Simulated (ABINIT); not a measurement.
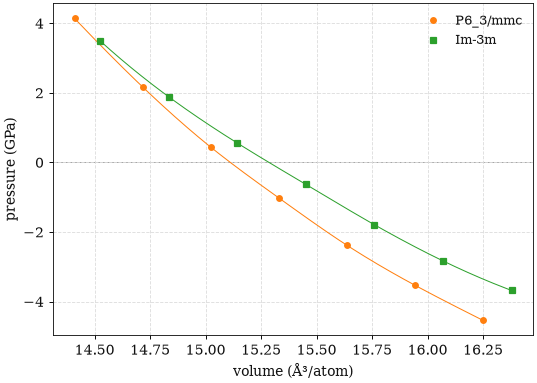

Method: plane-wave DFT, no spin polarisation; energies at scaled volumes of the given cell, shape and fractions fixed, counted from the fit's minimum, third-order Birch-Murnaghan fit (ABINIT 10.8.3). Level: PBE.

- occupations: Fermi–Dirac
- smearing width: 0.05 eV
- potentials: JTH PAW PBE v2.0
- wave cutoff: 598.7 eV

**Figure.** Pressure against volume, with one curve for each structure, for Zn.

Settings that differ: P6_3/mmc: k mesh 11×11×6; Im-3m: k mesh 12×12×12.

The fitted equilibrium volumes, smallest first, are P6_3/mmc 15.172, Im-3m 15.366 Å³/atom. The fitted bulk moduli, smallest first, are Im-3m 60.1, P6_3/mmc 75.1 GPa. For P6_3/mmc, the pressure falls from 4.14 GPa at volume 14.41 Å³/atom to −4.54 GPa at 16.25 Å³/atom, and changes sign near 15.12 Å³/atom. For Im-3m, the pressure falls from 3.50 GPa at volume 14.52 Å³/atom to −3.68 GPa at 16.38 Å³/atom, and changes sign near 15.29 Å³/atom.

Caveats: pressures at fixed basis lie under the slope of the energies; the atomic fractions, and in a volume scan the shape, are frozen while scaling, which makes layered, chain and framework solids too stiff.

Run times: of two timed runs behind this (PBE equation of state), the shorter took 2 min of wall time and the longer 6.3 min, on one thread of AMD EPYC 7R13 (Zen 3) or Arm Neoverse V1. Launch command: `abinit run.abi > log 2>&1`. The hosts were shared with other jobs, which can slow a run.
